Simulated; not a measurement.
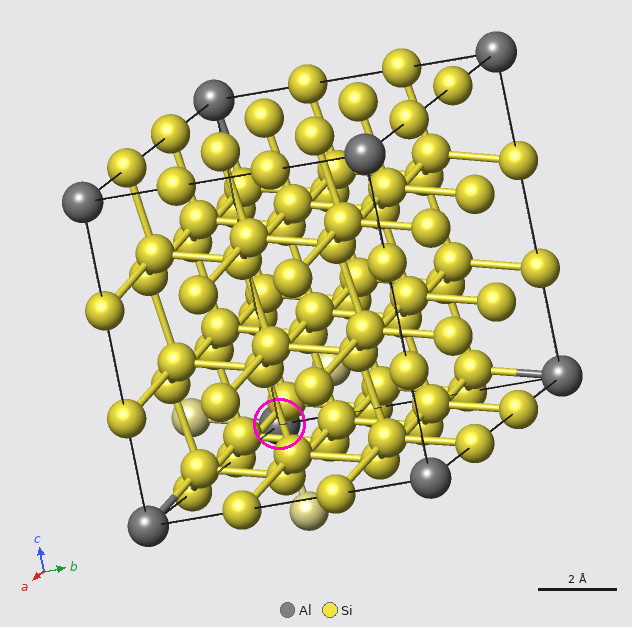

This ball-and-stick model is shown slightly off an axis. One simulation cell is framed, with atoms on its boundary repeated. The neighbours of the ringed atom that lie outside the box are added in fainter colours.

The cell is given by a = 11.52 Å, b = 11.52 Å, c = 11.52 Å, α = 60.00°, β = 60.00°, γ = 60.00°.

Bonds shown: Al–Si up to 3.02 Å, Si–Si up to 2.58 Å (cut-off distances).

The composition is AlSi$_{53}$.

Question: State the lattice type.

Answer: Face-centred cubic.

Question: In how many dimensions do the bonds extend?

Answer: The bonds build a three-dimensional framework.

Origin of the cell: a measured structure from the Crystallography Open Database, repeated into a supercell with a point defect put in. The atoms were relaxed in a fixed cell with DFT, PBE, plane-wave PAW, scalar-relativistic, frozen cores.

The run behind this (54 atoms in its input) took 60 s on 4 threads of Intel Xeon Platinum 8259CL (Skylake/Cascade Lake), with a peak memory of 3.6 GiB. The host was shared, so the time is rough. The program was a development build.
